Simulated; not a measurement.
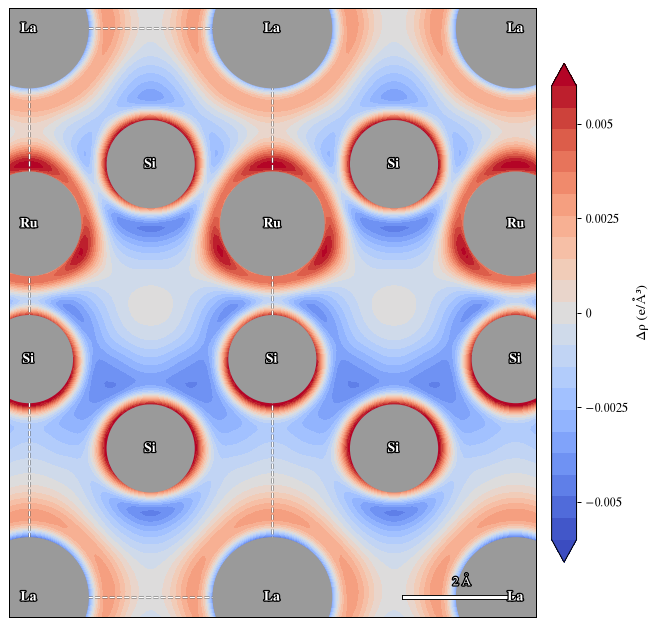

LaSi$_{3}$Ru: difference of two self-consistent densities at the same geometry, ρ(LDA) − ρ(PBE), on the (100) plane of the conventional cell. Grey discs cover the cores, where the PAW densities can't be compared. Cores are masked to 1.0 Å (La), 0.8 Å (Si) and 0.9 Å (Ru).

Space group I4mm. The cell comes from a database of computed structures, not from a measurement.

Both runs: unnamed code, scalar-relativistic, plane waves and PAW, same cutoff, k-points and PAW files (made with PBE).

> How does the change of level move the electrons?

Against PBE, and outside the masked cores, the largest gain lies at the edge of the masked core of Si, and the largest loss, 0.004 e/Å³, lies 1.3 Å from a silicon nucleus.
- Bader charges are La +1.44, Si −0.38 to +0.10 and Ru −1.26 e with PBE and La +1.38, Si −0.34 to +0.13 and Ru −1.29 e with LDA. Among metals such charges hang on how the charge between the atoms is shared out.
- At this volume the pressure is 1 GPa with PBE and −5 GPa with LDA.

Cost: of two timed runs behind this (inputs of 5 atoms), the shorter took 61 s of wall time and the longer 70 s, on 2 threads of Arm Neoverse N1. The hosts were shared, so the times are rough. The program was a development build.
